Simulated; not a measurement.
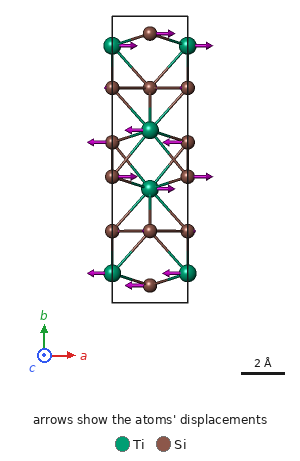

The lowest optical mode of solid TiSi₂, space group Cmcm (No. 63), at the zone centre. The purple arrows are the displacements of the atoms (eigenvector over the root of the mass), of arbitrary overall length and sign. A ball-and-stick model of the conventional cell (2 times the calculation's cell), seen along the c axis. Lengths and directions refer to the drawn axes.

Theory: DFT PBEsol, scalar-relativistic, plane waves, PAW. Settings: plane-wave cutoff 420 eV; k-point mesh 14 × 14 × 14; occupations gaussian; smearing width 0.15 eV; no spin polarisation.

Is the structure stable against all modes at this point?

Answer. Yes: this softest mode has a real frequency, and so have all others here. That speaks for this wave vector alone: the rest of the zone isn't judged here. This is the B₁g mode at 5.90 THz, the lowest optical level, Raman-active by symmetry. All motion is along a; atoms of one kind move against one another, with no net shift of any sublattice; the kinetic energy is shared as Ti 59 %, Si 41 %.

Run time: the PBEsol phonon run behind this took 5.1 min of wall time on 2 threads of Intel Xeon 6975P-C (Granite Rapids), with a peak memory of 1.9 GiB. Command: `dft run input.yaml --threads 2 --pin off --max-ram 5120MiB --backend cpu --events-out ev --progress --plain --runs-dir out`. The host was shared with other jobs. The program was a development build.
